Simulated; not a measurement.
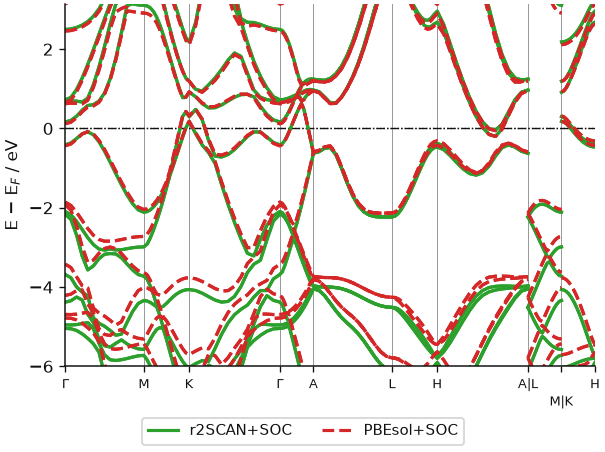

Band structures of NiAs-type TaN, space group P6_3/mmc (No. 194), 4 atoms in the cell (a = 2.922 Å, c = 5.917 Å (hexagonal axes)), by two methods on the same cell. Each is counted from its own Fermi level.

What changes from one method to the other?

Answer. Both give a metal. Levels within 1 eV of the Fermi level in either run differ by 0.03 eV on average and by 0.07 eV at most (between L and H). Filled levels 1 to 5 eV under it lie 0.21 eV deeper on average in r2SCAN+SOC than in PBEsol+SOC.

Settings. r2SCAN+SOC: built-in PAW, spin-orbit coupling, no magnetisation, 7×7×4 k mesh, 500 eV cutoff, Fermi-Dirac smearing of 0.05 eV. PBEsol+SOC: built-in PAW, spin-orbit coupling, no magnetisation, 7×7×4 k mesh, 420 eV cutoff, Fermi-Dirac smearing of 0.05 eV.

Bands are joined in order of energy. The cell is at −11 GPa in PBEsol+SOC and −6 GPa in r2SCAN+SOC. The PAW data sets were made with another functional. The k mesh is thin for a metal, so its Fermi level is uncertain. The usual form of TaN is the ε phase (P-62m).

Wall-clock times with 4 atoms in the input: PBEsol band structure with spin-orbit coupling, 37 s; r2SCAN band structure with spin-orbit coupling, 65 s. They ran on one thread of Intel Xeon at 2.3 GHz. The times give a sense of scale, and aren't a controlled comparison. The hosts were shared with other jobs. The program was a development build.
